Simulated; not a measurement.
# What a change does: single-point calculation on AlRu

System: AlRu (Pm-3m, 2 atoms in the cell).
Method of run 1: DFT, LDA, all-electron LAPW, scalar-relativistic; levels and slopes on a fine mesh, independent-particle optical spectra, no spin polarisation.

The structure derives from an entry of the Crystallography Open Database. Text and figures count atoms from 1; the logs count them from 0 in places.

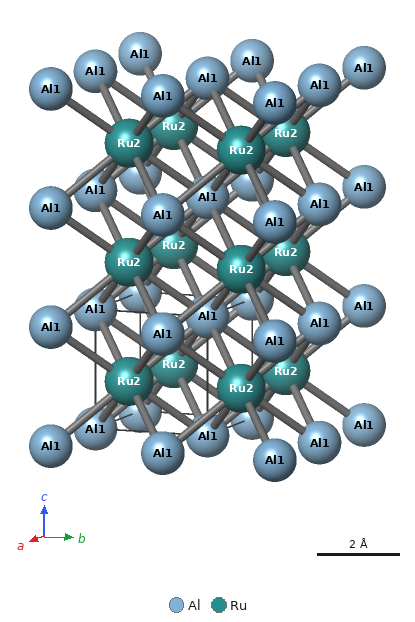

Figure 1. The structure as given in the input (ball-and-stick view of the cell of the calculation, repeated 2 × 2 × 3, seen slightly off an axis; atoms are numbered from 1 in the order of the input). Near neighbours in the crystal (not all of them lie inside the picture): Al has 8 Ru at 2.56 Å; Ru has 8 Al at 2.56 Å.

Input, run 1:
```yaml
crystal:
  lattice:
    - [2.95337210973, 0.0, 0.0]
    - [0.0, 2.95337210973, 0.0]
    - [0.0, 0.0, 2.95337210973]
  atoms:
    - { symbol: Al, position: [0.0, 0.0, 0.0] }
    - { symbol: Ru, position: [0.5, 0.5, 0.5] }
kpoints:
  mp_grid: { grid: [12, 12, 12] }
scf:
  occupations: { method: fermi_dirac, width: 0.05 }
hamiltonian:
  xc: lda
  pseudopotentials: { kind: all_electron, lapw: { basis_error: 0.001 } }
output:
  forces: true
  stress: true
  eigenvalues: true
  eigenstates:
    nscf_kmesh: { grid: [20, 20, 20] }
    de_dk: true
    e_range: [-14, 14]
  optics:
    e_range: [0, 25]
    de: 0.2
    sigma: 0.15
    bands: { spectra_wanted_up_to: 25 }
    nscf_kmesh: { grid: [20, 20, 20] }
    drude_damping: 0.1
checkpoint:
  write: ck
  write_wavefunctions: false
```

Launched with:
```bash
dft run input.yaml --threads 1 --pin off --max-ram 3072MiB --backend cpu --events-out ev --progress --plain --runs-dir out
```

Hardware: 1 thread of Arm Neoverse V1, 24 GiB of memory available, shared host.

Output, shortened to warnings, some set-up lines, iterations and results (run 1):
```
Basis set: ecut = 248.6361767382921 eV, 251 PW (Γ), exchange–correlation at level 2
Symmetry: 48 space group operations
k-points: 84 of 1728
Initial density: superposition of atomic densities (chi_scale 0.1, normalization cell, long waves kept (reshape's long-wave potential 0.00 eV rms))
[...]
SCF iter   1: F=—  HF=-129759.842564 eV  |F-HF|=—  |Δ(HF+E_count)|=         —  Δρ=3.53e-2  dr2=2.42e-1  ethr=6.51e-4  ⟨swp⟩=2.6  Hψ=12856  notcnv=0
SCF iter   2: F=—  HF=-129759.526967 eV  |F-HF|=—  |Δ(HF+E_count)|=   3.16e-1  Δρ=2.85e-2  dr2=3.26e-1  ethr=6.51e-4  ⟨swp⟩=3.0  Hψ=6182  notcnv=0
SCF iter   3: F=—  HF=-129759.218921 eV  |F-HF|=—  |Δ(HF+E_count)|=   3.08e-1  Δρ=8.62e-3  dr2=1.20e-2  ethr=3.24e-5  ⟨swp⟩=2.0  Hψ=9298  notcnv=0
SCF iter   4: F=—  HF=-129759.204875 eV  |F-HF|=—  |Δ(HF+E_count)|=         —  Δρ=9.00e-4  dr2=2.37e-4  ethr=3.24e-5  ⟨swp⟩=2.0  Hψ=5490  notcnv=0
SCF iter   5: F=—  HF=-129759.204452 eV  |F-HF|=—  |Δ(HF+E_count)|=   4.23e-4  Δρ=1.51e-4  dr2=3.48e-6  ethr=6.40e-7  ⟨swp⟩=2.0  Hψ=5431  notcnv=0
SCF iter   6: F=—  HF=-129759.204453 eV  |F-HF|=—  |Δ(HF+E_count)|=   4.98e-7  Δρ=1.68e-5  dr2=3.12e-8  ethr=9.41e-9  ⟨swp⟩=2.2  Hψ=5458  notcnv=0
SCF iter   7: F=—  HF=-129759.204453 eV  |F-HF|=—  |Δ(HF+E_count)|=   1.62e-8  Δρ=1.44e-6  dr2=4.37e-10  ethr=8.45e-11  ⟨swp⟩=2.6  Hψ=5624  notcnv=0
SCF iter   8: F=—  HF=-129759.204453 eV  |F-HF|=—  |Δ(HF+E_count)|=   3.43e-9  Δρ=3.01e-7  dr2=1.21e-11  ethr=3.60e-12 (applied; sched 1.18e-12)  ⟨swp⟩=2.0  Hψ=5431  notcnv=0
SCF iter   9: F=-129759.204453 eV  HF=-129759.204453 eV  |F-HF|=1.31e-10  |Δ(HF+E_count)|=  2.33e-10  Δρ=8.01e-8  dr2=1.40e-12  ethr=3.60e-12 (applied; sched 1.00e-12)  …
SCF 1 converged in 9 iterations: F = -129759.204453 eV  dr2 = 1.40e-12
NSCF: frozen V_eff on 286 k-points
NSCF: frozen V_eff on 286 k-points
SCF converged after 9 iterations
Free energy (F): -129759.204453 eV
Harris-Foulkes:  -129759.204453 eV  (|F-HF|=1.31e-10)
Internal energy: -129759.193347 eV  (E = F + TS)
E sigma→0 (E₀):  -129759.198900 eV
Entropy (-TS):   -0.011106 eV (-5.553 meV/atom)
Fermi energy:    18.977183 eV
--- Per-component energies (eV) ---
  E_band       = -2993.181982
  E_kinetic    = 134641.136070
  E_xc         = -4004.713175
  E_electrostatic = -260395.616242  (all electrons and nuclei)
  E_smearing   = -0.011106  (= −TS)
  E_closure    = 0.000000  (closes the sum)
  E_atoms      = -129742.989643  (free atoms, spherical and without spin; not in F)
  Σ components = -129759.204453   (vs F -129759.204453, Δ=0.00e0)
  Basis errors (estimates in eV, not in F): energy 2.8e-4 per atom: plane waves 2.3e-4 (1.2e-4 summed), levels above the bands 3.6e-80, relativity 3.3e-9, radial functions 4.5e-5, core shells 2.7e-7; eigenvalues (radial functions only) 2.5e-6; not estimated: angular momenta, meshes, grids; target …
--- Forces (eV/Å), atoms counted from 1 ---
  atom   1  Al    -0.00000000    -0.00000000     0.00000000
  atom   2  Ru     0.00000000    -0.00000000     0.00000000
  max |Σ_I F_I| component: 2.96e-30 eV/Å
--- Stress (GPa, compression-positive) ---
       -0.037942       0.000000       0.000000
        0.000000      -0.037942       0.000000
        0.000000       0.000000      -0.037942
  P = ⅓ Tr σ = -0.0379 GPa (-0.379 kbar)
--- Fermi surface from the table of eigenstates, both spin states counted (twice the sheets' area in a run without spin) ---
  How far the three rows differ hints at the mesh's error and does not bound it.
  reading                E - E_F (eV)   area (Å⁻²)  resistivity times mean free path along x, y, z (Ω·m²), under one mean free path over the surface
  by tetrahedra               -0.0072       55.855  5.4734e-16  5.4734e-16  5.4734e-16
  by the states' slopes        0.0112       56.261  5.4338e-16  5.4338e-16  5.4338e-16
  on every second point       -0.0381       56.066  5.4528e-16  5.4528e-16  5.4528e-16
```

The input of run 2 differs as follows (lines with − go, lines with + come):
```diff
-  occupations: { method: fermi_dirac, width: 0.05 }
+  occupations: { method: tetrahedron_uncorrected }
```

Predict how the results change.

The energy of run 2 (smearing taken to zero) is 36.8 meV per atom higher, which measures how much it depends on this numerical setting. The pressure goes from −0.04 to 0.56 GPa.

Output, shortened to warnings, some set-up lines, iterations and results (run 2):
```
Basis set: ecut = 248.6361767382921 eV, 251 PW (Γ), exchange–correlation at level 2
Symmetry: 48 space group operations
k-points: 84 of 1728
Initial density: superposition of atomic densities (chi_scale 0.1, normalization cell, long waves kept (reshape's long-wave potential 0.00 eV rms))
[...]
SCF iter   1: F=—  HF=-129759.763292 eV  |F-HF|=—  |Δ(HF+E_count)|=         —  Δρ=3.54e-2  dr2=2.46e-1  ethr=6.61e-4  ⟨swp⟩=2.6  Hψ=12849  notcnv=0
SCF iter   2: F=—  HF=-129759.451291 eV  |F-HF|=—  |Δ(HF+E_count)|=   3.12e-1  Δρ=2.85e-2  dr2=3.24e-1  ethr=6.61e-4  ⟨swp⟩=3.0  Hψ=6245  notcnv=0
SCF iter   3: F=—  HF=-129759.139562 eV  |F-HF|=—  |Δ(HF+E_count)|=   3.12e-1  Δρ=8.60e-3  dr2=1.19e-2  ethr=3.23e-5  ⟨swp⟩=2.0  Hψ=9665  notcnv=0
SCF iter   4: F=—  HF=-129759.125715 eV  |F-HF|=—  |Δ(HF+E_count)|=         —  Δρ=9.01e-4  dr2=2.25e-4  ethr=3.22e-5  ⟨swp⟩=2.5  Hψ=5848  notcnv=0
SCF iter   5: F=—  HF=-129759.125301 eV  |F-HF|=—  |Δ(HF+E_count)|=   4.14e-4  Δρ=1.56e-4  dr2=4.08e-6  ethr=6.09e-7  ⟨swp⟩=2.8  Hψ=5946  notcnv=0
SCF iter   6: F=—  HF=-129759.125301 eV  |F-HF|=—  |Δ(HF+E_count)|=   2.98e-7  Δρ=1.66e-5  dr2=3.50e-8  ethr=1.10e-8  ⟨swp⟩=2.5  Hψ=5871  notcnv=0
SCF iter   7: F=—  HF=-129759.125301 eV  |F-HF|=—  |Δ(HF+E_count)|=   6.08e-9  Δρ=1.22e-6  dr2=1.91e-10  ethr=9.47e-11  ⟨swp⟩=2.9  Hψ=6172  notcnv=0
SCF iter   8: F=—  HF=-129759.125301 eV  |F-HF|=—  |Δ(HF+E_count)|=   2.39e-9  Δρ=3.72e-7  dr2=2.28e-11  ethr=3.94e-12 (applied; sched 1.00e-12)  ⟨swp⟩=2.2  Hψ=5811  notcnv=0
SCF iter   9: F=-129759.125301 eV  HF=-129759.125301 eV  |F-HF|=1.16e-10  |Δ(HF+E_count)|=  2.91e-11  Δρ=9.01e-8  dr2=1.72e-12  ethr=3.83e-12 (applied; sched 1.00e-12)  …
SCF 1 converged in 9 iterations: F = -129759.125301 eV  dr2 = 1.72e-12
NSCF: frozen V_eff on 286 k-points
NSCF: frozen V_eff on 286 k-points
SCF converged after 9 iterations
Free energy (F): -129759.125301 eV
Harris-Foulkes:  -129759.125301 eV  (|F-HF|=1.16e-10)
Internal energy: -129759.125090 eV  (E = F + TS)
E sigma→0 (E₀):  -129759.125301 eV
Entropy (-TS):   -0.000211 eV (-0.105 meV/atom)
Fermi energy:    18.949923 eV
--- Per-component energies (eV) ---
  E_band       = -2992.948429
  E_kinetic    = 134641.348715
  E_xc         = -4004.730615
  E_electrostatic = -260395.743190  (all electrons and nuclei)
  E_smearing   = -0.000211  (= −TS)
  E_closure    = 0.000000  (closes the sum)
  E_atoms      = -129742.989643  (free atoms, spherical and without spin; not in F)
  Σ components = -129759.125301   (vs F -129759.125301, Δ=0.00e0)
  Basis errors (estimates in eV, not in F): energy 2.7e-4 per atom: plane waves 2.3e-4 (1.2e-4 summed), levels above the bands 0.0e0, relativity 3.4e-9, radial functions 3.6e-5, core shells 2.7e-7; eigenvalues (radial functions only) 2.5e-6; not estimated: angular momenta, meshes, grids; target …
--- Forces (eV/Å), atoms counted from 1 ---
  atom   1  Al     0.00000000     0.00000000     0.00000000
  atom   2  Ru     0.00000000     0.00000000     0.00000000
  max |Σ_I F_I| component: 4.47e-30 eV/Å
--- Stress (GPa, compression-positive) ---
        0.559774       0.000000       0.000000
        0.000000       0.559774       0.000000
        0.000000       0.000000       0.559774
  P = ⅓ Tr σ = 0.5598 GPa (5.598 kbar)
--- Fermi surface from the table of eigenstates, both spin states counted (twice the sheets' area in a run without spin) ---
  How far the three rows differ hints at the mesh's error and does not bound it.
  reading                E - E_F (eV)   area (Å⁻²)  resistivity times mean free path along x, y, z (Ω·m²), under one mean free path over the surface
  by tetrahedra                0.0212       55.857  5.4731e-16  5.4731e-16  5.4731e-16
  by the states' slopes        0.0395       56.259  5.4341e-16  5.4341e-16  5.4341e-16
  on every second point       -0.0097       56.071  5.4523e-16  5.4523e-16  5.4523e-16
```

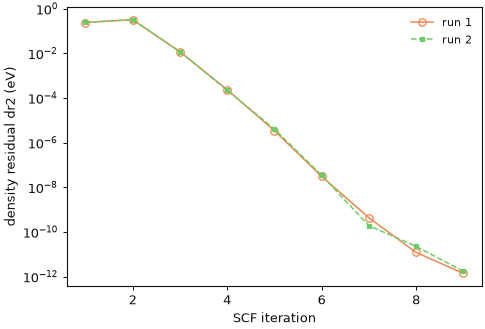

Figure 2. Convergence of the two runs: density residual dr2 against the SCF iteration. Run 1 takes 9 iterations in all, and run 2 takes 9.

The two runs side by side:

| quantity | run 1 | run 2 |
| --- | --- | --- |
| outcome | converged | converged |
| free energy per atom (eV) | −64879.6022 | −64879.5627 |
| energy per atom, smearing taken to zero (eV) | −64879.5994 | −64879.5627 |
| pressure (GPa) | −0.04 | 0.56 |
| largest force (eV/Å) | 0.000 | 0.000 |
| irreducible k-points | 84 | 84 |
| plane waves at Γ | 251 | 251 |
| wall time (shared host) | 2 min | 2.1 min |

For both runs: Warnings: the optical spectrum is taken on partly filled bands.
